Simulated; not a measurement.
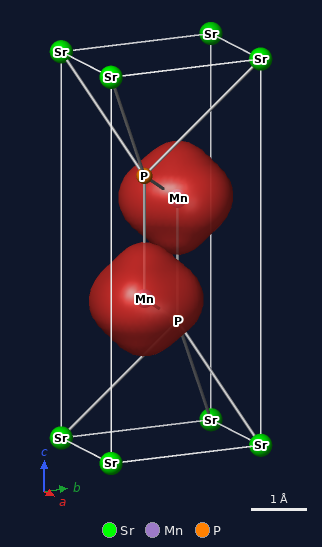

Figure. SrMn2P2. Isosurface of the magnetisation density (up minus down) at +0.08 e/Å³ (red), seen slightly off an axis. Sticks mark near contacts.

Space group P-3m1; a cell that goes back to a database of computed crystals (as listed there, or changed since), not necessarily the ambient phase; spin-polarised.

Level of theory: Kohn-Sham DFT of a periodic cell, RPBE with D4, built-in PAW.

Q: Which atoms carry the moments, and with what signs?

A: The largest spin moments sit on Mn: +1.9 μB (×2) in one cell of 5 atoms, with smaller moments on other sites: P (up to −0.08 μB): parallel moments (a ferromagnetic arrangement) in this solution. The cell of the calculation (5 atoms) carries 4.1 μB of net spin moment.

Time and hardware: the RPBE+D4 cell relaxation behind this (5 atoms in its input) took 32 s on 2 threads of Intel Xeon Platinum 8375C (Ice Lake), with a peak memory of 0.59 GiB. The host was shared, so the time is rough. The program was a development build.
